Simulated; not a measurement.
```
Ce Cd Te
1.0
     6.62004    6.62004   -6.62004
    -6.62004   -6.62004   -6.62004
    -6.62004    6.62004    6.62004
Ce Cd Te
1 15 16
Direct
  0.25000 0.75088 0.99973
  0.50642 0.49725 0.99998
  0.74980 0.24989 0.99997
  0.75020 0.75008 0.50016
  0.99724 0.74997 0.25689
  0.25000 0.49745 0.25631
  0.50275 0.25939 0.25288
  0.75915 0.00252 0.25269
  0.99725 0.00663 0.00013
  0.50687 0.74978 0.74711
  0.74085 0.49337 0.74354
  0.99313 0.49291 0.49024
  0.25000 0.25001 0.49990
  0.50276 0.00272 0.50965
  0.99358 0.24082 0.74356
  0.25000 0.00637 0.74724
  0.25000 0.48212 0.99986
  0.50071 0.24785 0.00004
  0.74778 0.00078 0.00001
  0.75222 0.50300 0.50223
  0.99904 0.49897 0.24683
  0.25000 0.24809 0.25082
  0.51877 0.01881 0.26912
  0.74780 0.74987 0.25090
  0.98123 0.75004 0.00034
  0.49710 0.49897 0.74913
  0.75220 0.25207 0.75311
  0.00290 0.25187 0.50203
  0.25000 0.00093 0.49796
  0.50096 0.74993 0.49779
  0.99929 0.99713 0.74933
  0.25000 0.74952 0.73048
```

The SCF solution may not be the lowest one; Hubbard U of 5 eV on Ce f only; spin-polarised.

Computed with DFT PBE+U, scalar-relativistic, plane waves, PAW.

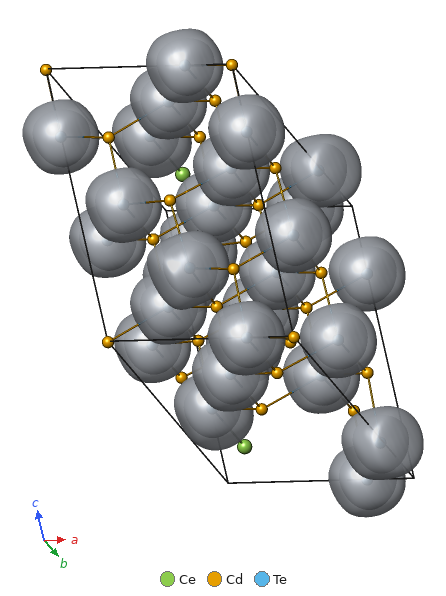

CeCd₁₅Te₁₆ (cell charge +1, with a compensating background) (cell with a defect). Isosurface of the electron localisation function at 0.6 (grey), seen at an oblique angle. Core shells and regions of very low density are left out. Sticks mark near contacts.

In a PAW calculation such maps are meaningful between the atoms, not at the nuclei.

Identify the bonds, lone pairs and shells in this picture.

Answer. The surface consists of 16 regions wrapped around Te (the valence shell of each), counted in one cell of 32 atoms. Regions shared between cells count once. Along the contacts the grid gives the following. Cd–Te (2.84 Å): the ELF peaks at about 0.65 in the valence shell of Te, 1.2 Å from its nucleus, and is about 0.50 at the midpoint. Ce–Te (3.08 Å): the ELF peaks at about 0.75 in the valence shell of Te, 1.3 Å from its nucleus, and drops to about 0.30 between the two atoms.

Which magnetic arrangement did the calculation end in?

Answer. A single local moment; site moments Ce: +1.0 μB in one cell of 32 atoms.

Timing: the PBE+U relaxation behind this (32 atoms in its input) took 5.2 min (wall time) on 8 threads of Arm Neoverse V1, with a peak memory of 9.8 GiB. Launch command: `dft run input.yaml --threads 8 --pin off --max-ram 16384MiB --backend cpu --events-out ev --progress --plain --runs-dir out`. The host was shared, so the time is rough. The program was a development build.
